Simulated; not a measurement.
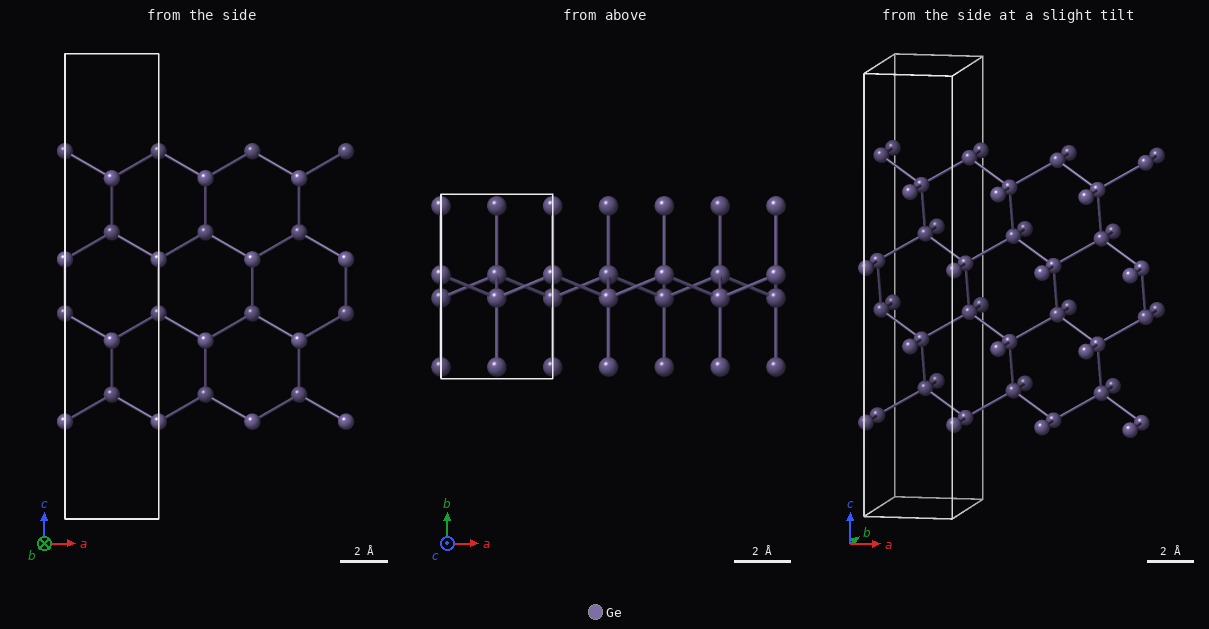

A ball-and-stick picture of a periodic slab, seen from the side, from above and from the side at a slight tilt. The surface normal points up in side views; the box is the simulation cell. 3×1 cells are drawn in the plane, with atoms at the edges repeated.

The cell holds 16 Ge.

What is the thickness of the slab?

Answer. About 12 Å from the lowest to the highest atom, with about 8 Å of vacuum to the next image.

State the number of planes and their content from above.

Answer. Eight planes: Ge / Ge / Ge / Ge / Ge / Ge / Ge / Ge.

Provenance: a structure listed in the Materials Project. The crystal was then opened or pressed together across a cut. It went into a calculation with the program.

The PBEsol single point behind this (16 atoms in its input) took 1.7 min of wall time on 2 threads of virtual AMD Turin (Zen 5), with a peak memory of 3.7 GiB. The host was shared, so the time is rough. The program was a development build.
